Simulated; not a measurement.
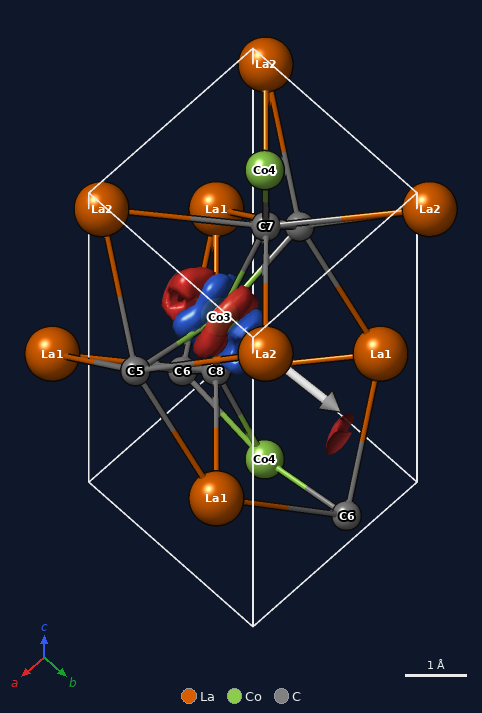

Figure. LaCoC2. Co3 was moved by 0.05 Å roughly along [0 1 0] in the axes of the cell drawn (arrow, not to scale). Change of the density less the rigid motion of the neutral atom's own density: blue surfaces at +0.015 and red ones at −0.015 e/Å³, in the cell of the calculation (origin moved) seen along [111].

Space group Cc; computed without spin polarisation. The cell comes from a database of computed structures, not from a measurement.

Method: DFT PBE, scalar-relativistic, plane waves, PAW.

Core electrons are frozen (PAW), so the fields are smoothed inside the atomic spheres.

Q: Describe the electronic response.

A: About 0.08 e is rearranged in the cell. Outside the cores the largest gain lies at the edge of the masked core of Co, and the largest loss lies there too, on other sides.

Q: How much does the computed force on the atom change?

A: The force on it changes by 0.35 eV/Å along the move, against it: a stiffness of about 6.9 eV/Å² for this sublattice shift.

Of two timed runs behind this (inputs of 8 atoms), the shorter needed 55 s of wall time and the longer 73 s, on 2 threads of AMD EPYC 9R45 (Zen 5). Launch command: `dft run input.yaml --threads 2 --pin off --max-ram 4096MiB --backend cpu --events-out ev --progress --plain --runs-dir out`. The hosts were shared, and the program was a development build.
